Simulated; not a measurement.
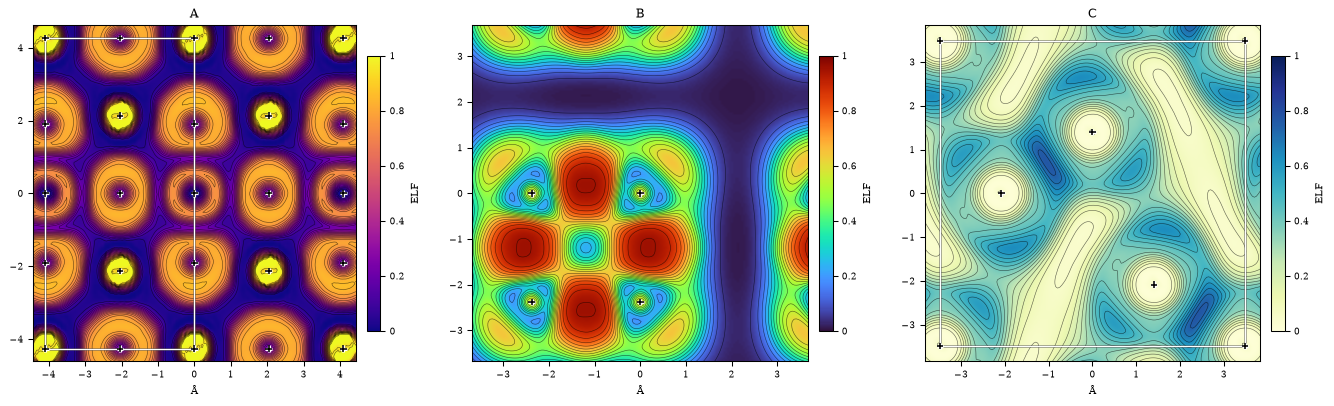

The electron localisation function of 3 systems, each on a plane through atoms (crosses mark nuclei in the plane).

Level of theory: DFT r2SCAN, scalar-relativistic, plane waves, PAW.

System 1: Ge, the (100) plane of the conventional cell. Space group Ia-3; a cell that goes back to a database of computed crystals (as listed there, or changed since), not necessarily the ambient phase.

```xyz
16
Lattice="6.9683 0.0000 0.0000 0.0000 6.9683 0.0000 0.0000 0.0000 6.9683" Properties=species:S:1:pos:R:3 pbc="T T T"
Ge    4.5256    1.0414    2.4428
Ge    1.0414    4.5256    5.9269
Ge    2.4428    4.5256    1.0414
Ge    5.9269    1.0414    4.5256
Ge    1.0414    2.4428    4.5256
Ge    4.5256    5.9269    1.0414
Ge    2.4428    2.4428    2.4428
Ge    5.9269    5.9269    5.9269
Ge    5.9269    2.4428    1.0414
Ge    2.4428    5.9269    4.5256
Ge    1.0414    5.9269    2.4428
Ge    4.5256    2.4428    5.9269
Ge    2.4428    1.0414    5.9269
Ge    5.9269    4.5256    2.4428
Ge    1.0414    1.0414    1.0414
Ge    4.5256    4.5256    4.5256
```

System 2: Si, the (001) plane of the conventional cell. Space group I4/mmm; a cell that goes back to a database of computed crystals (as listed there, or changed since), not necessarily the ambient phase.

```
Si
1.0
     6.65466    0.00000    0.00000
     0.00000    6.65466    0.00000
     0.00000    0.00000    3.84376
Si
8
Direct
  0.17875 0.17875 0.00000
  0.67875 0.67875 0.50000
  0.32125 0.32125 0.50000
  0.82125 0.82125 0.00000
  0.82125 0.17875 0.00000
  0.32125 0.67875 0.50000
  0.17875 0.82125 0.00000
  0.67875 0.32125 0.50000
```

System 3: Li3TaO4, the (100) plane of the conventional cell. Space group I4/mmm; a cell that goes back to a database of computed crystals (as listed there, or changed since), not necessarily the ambient phase.

Q: Which map belongs to which system?

A: Panel A is system 3, Li3TaO4: the plane holds Li, Ta and O. Ta–O (1.92 Å): the ELF peaks at about 0.80 in the valence shell of O, 0.6 Å from its nucleus, and drops to about 0.25 between the two atoms (no shared electron pair shows on this line). Panel B is system 2, Si: the plane holds Si. Panel C is system 1, Ge: the plane holds Ge. Ge–Ge (2.51 Å): the ELF peaks at about 0.75 between the atoms.

Wall-clock times: r2SCAN single point (2 runs, 4 to 8 atoms), 9.5 to 45 s each; r2SCAN cell relaxation (8 atoms), 1.8 min. They ran on 2 threads of Intel Xeon Platinum 8488C (Sapphire Rapids) or Intel Xeon at 2.5 GHz (Skylake/Cascade Lake). Launch command: `dft run input.yaml --threads 2 --pin off --max-ram 5120MiB --backend cpu --events-out ev --progress --plain --runs-dir out`. The times give a sense of scale, and aren't a controlled comparison. The hosts were shared, so the times are rough. The program was a development build.
